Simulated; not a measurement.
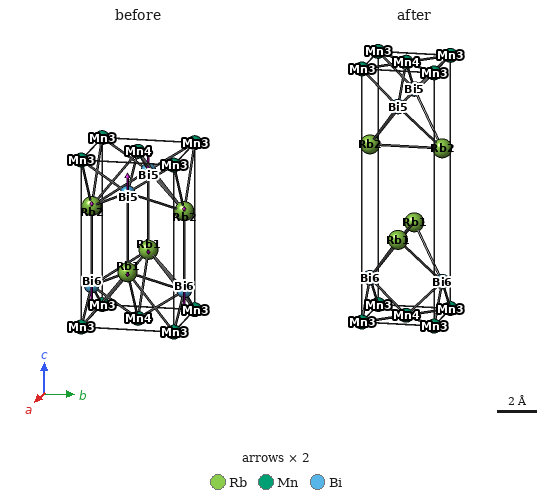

The structure of solid RbMnBi (set up in P4/nmm) before (left) and after (right) a relaxation, at one scale. The purple arrows give the displacements (the part carried along by the change of the cell is left out), 2 times their true length.

A ball-and-stick model of the cell of the calculation, seen slightly off an axis.

Case: no spin polarisation.

These are results of DFT PBE, scalar-relativistic, plane waves, PAW, not measurements.

Input file:
```yaml
crystal:
  lattice:
    - [4.871004, 0.0, 0.0]
    - [0.0, 4.871004, 0.0]
    - [0.0, 0.0, 8.83241]
  atoms:
    - { symbol: Rb, position: [0.0, 0.5, 0.342823] }
    - { symbol: Rb, position: [0.5, 0.0, 0.657177] }
    - { symbol: Mn, position: [0.0, 0.0, 0.0] }
    - { symbol: Mn, position: [0.5, 0.5, 0.0] }
    - { symbol: Bi, position: [0.0, 0.5, 0.818763] }
    - { symbol: Bi, position: [0.5, 0.0, 0.181237] }
basis:
  ecutwfc: 420
kpoints:
  mp_grid: { grid: [8, 8, 4] }
hamiltonian:
  xc: pbe
scf:
  occupations: { method: gaussian, width: 0.1 }
  lower_state_search: "off"
output:
  forces: true
  stress: true
  eigenvalues: true
  write_density: true
  write_potential: true
  elf: true
  volumetric_format: npy
relax:
  adjacent_minimum: "off"
  f_tol: 0.01
  max_steps: 60
  cell: { stress_tol: 0.05 }
```

Command:
```bash
dft run input.yaml --threads 1 --pin off --max-ram 2560MiB --backend cpu --events-out ev --progress --plain --runs-dir out
```

Q: Describe what moved and what it gained.

A: The run was cut off at its time limit before the relaxation converged, so the last structure is only a point on the way. The energy falls by 289 meV per atom in 19 accepted moves (21 points after the start). Largest force component: 1.5 eV/Å at the start, 0.023 eV/Å at the end. Pressure: −5.72 GPa at the start and 0.12 GPa at the end. At 2 points the geometry stayed and the basis and grid were re-selected for the new cell (energy shift of 13.1 meV per atom at most each time). The largest moves relative to the cell, 0.54 Å, are those of Bi5 and Bi6. Bi6 goes along −c. By element the largest moves are Bi 0.54 Å, Rb 0.14 Å. Mn stays in place. The drawn cell changes as follows: a = b 4.871 → 3.802 Å (−22.0 %), c 8.832 → 13.391 Å (+51.6 %); the volume changes by −7.7 %. Some distances before and after: Rb1–Bi5 4.204 → 7.051 Å, Rb1–Bi5 (another image) 4.629 → 6.340 Å, Rb1–Rb1 4.871 → 3.802 Å, Rb1–Mn3 3.886 → 4.842 Å. New near contacts form: Mn3–Mn4 (3.44 → 2.69 Å). Near contacts open: Rb1–Bi5 (4.20 → 7.05 Å), Rb2–Bi6 (4.20 → 7.05 Å). Among the angles between lasting bonds that change: Bi6–Rb1–Bi6 135.0° → 92.6°, Bi5–Mn4–Bi5 113.4° → 90.5°, Bi6–Rb1–Bi6 81.6° → 61.5°. The space group stays P4/nmm (No. 129).

Run time: the PBE cell relaxation behind this (6 atoms in its input) was stopped at its time limit after 11 min of wall time on one thread of Arm Neoverse V2, with a peak memory of 0.68 GiB. The host was shared, so the time is rough. The program was a development build.
